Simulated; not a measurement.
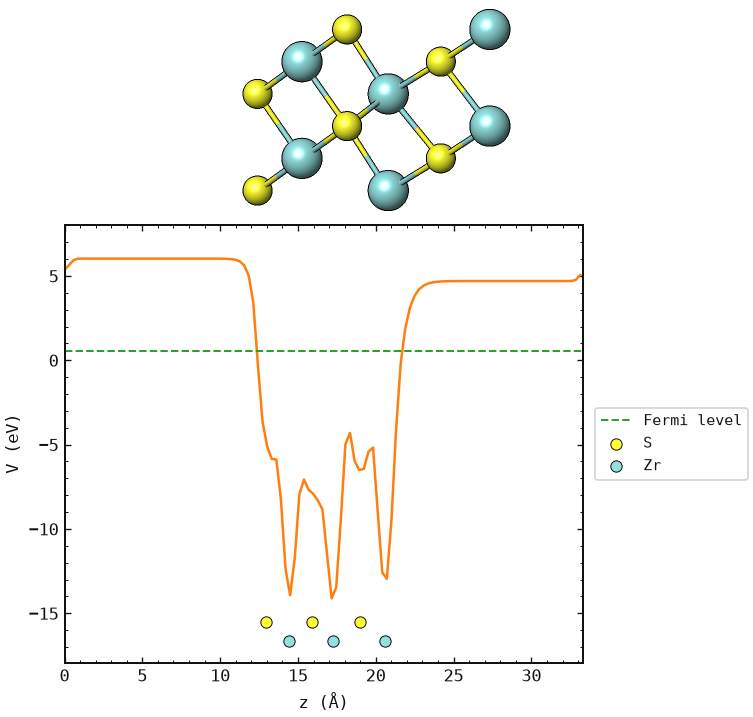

Plane-averaged electrostatic potential energy of an electron across the slab; circles at the bottom mark the heights of the atoms. The structure is drawn too.

The input:

```
crystal:
  lattice:
    - [3.6542083364, 0.0, 0.0]
    - [-1.8271041682, 3.16463725, 0.0]
    - [0.0, 0.0, 33.2879537358]
  atoms:
    - { symbol: S, position: [0.2489611771, 0.7510388229, 0.2304684842] }
    - { symbol: Zr, position: [0.5823018747, 0.4176981253, 0.2741669405] }
    - { symbol: S, position: [-0.0843344765, 0.0843344765, 0.3185186909] }
    - { symbol: Zr, position: [0.2490458296, 0.7509541704, 0.3589959726] }
    - { symbol: S, position: [0.5824927903, 0.4175072097, 0.4106835117] }
    - { symbol: Zr, position: [-0.084070742, 0.084070742, 0.4589233701] }
basis:
  ecutwfc: 420
kpoints:
  mp_grid: { grid: [12, 12, 1] }
hamiltonian:
  xc: pbe
  dispersion: d3bj
scf:
  occupations: { method: gaussian, width: 0.1 }
output:
  forces: true
  stress: true
  eigenvalues: true
  write_density: true
  write_potential: true
  elf: true
  volumetric_format: npy
efield:
  axis: 3
  dipole_correction: true
  ramp_width: 0.04
```

Launched with:
```bash
dft run input.yaml --threads 4 --pin off --max-ram 10240MiB --backend cpu --events-out ev --progress --plain --runs-dir out
```

> Read off the work function of each face.

The work function is 4.13 eV at the right face and 5.46 eV at the left.

> Do the two faces differ, and what does that say about the slab's dipole?

The vacuum level is 1.33 eV higher at the left than at the right, so the slab carries a dipole along its normal; the ramp in the vacuum, at or near the edge of the plot, is the dipole correction that keeps each side flat.

The atoms aren't at rest in this cell (largest force 1.1 eV/Å), so the relaxed material can differ.

Timing: the PBE+D3(BJ) single point behind this (6 atoms in its input) took 19 s on 4 threads of Arm Neoverse V1, with a peak memory of 0.9 GiB. The host was shared, and the program was a development build.
